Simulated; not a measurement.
System: W3N4.

```yaml
crystal:
  lattice:
    - [4.21614, 0.00000, 0.00000]
    - [0.00000, 4.21614, 0.00000]
    - [0.00000, 0.00000, 4.30046]
  atoms:
    - { symbol: W, position: [0.50000, 0.50000, 0.00000] }
    - { symbol: W, position: [0.00000, 0.50000, 0.50000] }
    - { symbol: W, position: [0.50000, 0.00000, 0.50000] }
    - { symbol: N, position: [0.50000, 0.50000, 0.50000] }
    - { symbol: N, position: [0.50000, 0.00000, 0.00000] }
    - { symbol: N, position: [0.00000, 0.50000, 0.00000] }
    - { symbol: N, position: [0.00000, 0.00000, 0.50000] }
```

Space group P4/mmm; changed on purpose from its base cell (strain +0.0200 x Voigt [0, 0, 1, 0, 0, 0], atoms carried along); computed pressure about −6 GPa in this cell.

Computed with DFT PBE, scalar-relativistic, plane waves, PAW.

Question: What can the converged valence pseudo-density and electron localisation function tell about the bonding?

Answer: W–N (2.11 Å): the density is about 0.71 e/Å³ at the midpoint; the ELF peaks at about 0.80 in the valence shell of N, 0.6 Å from its nucleus, and is about 0.20 at the midpoint.
W–N (2.15 Å): ρ is about 0.62 e/Å³ halfway; the ELF peaks at about 0.80 in the valence shell of N, 0.6 Å from its nucleus, and is about 0.15 at the midpoint.

Question: Does the calculation give a band gap?

Answer: It has no gap at the Fermi level in this calculation; for some compounds with open d or f shells that is a failure of the functional, or of the magnetic order tried, and not a property.

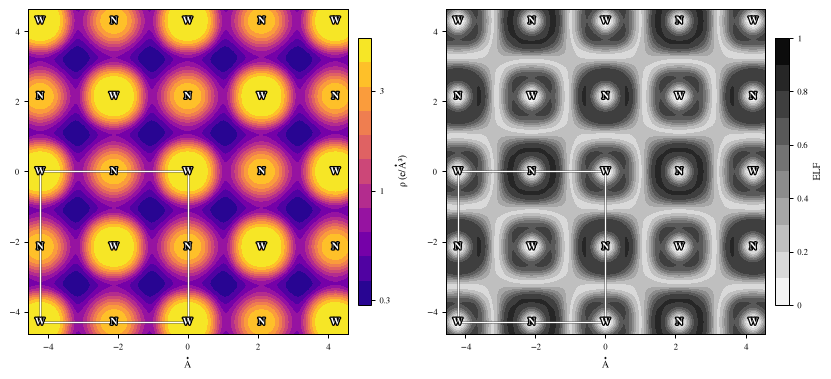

Computed valence pseudo-density and electron localisation function on the (010) plane of the conventional cell, in this order. 

Core electrons are frozen (PAW), and the valence fields are smoothed inside the atomic spheres.

Run time: the PBE single point behind this (7 atoms in its input) took 6.6 s on 2 threads of Intel Xeon 6975P-C (Granite Rapids), with a peak memory of 0.59 GiB. The command was `dft run input.yaml --threads 2 --pin off --max-ram 5120MiB --backend cpu --events-out ev --progress --plain --runs-dir out`. The host was shared with other jobs. The program was a development build.
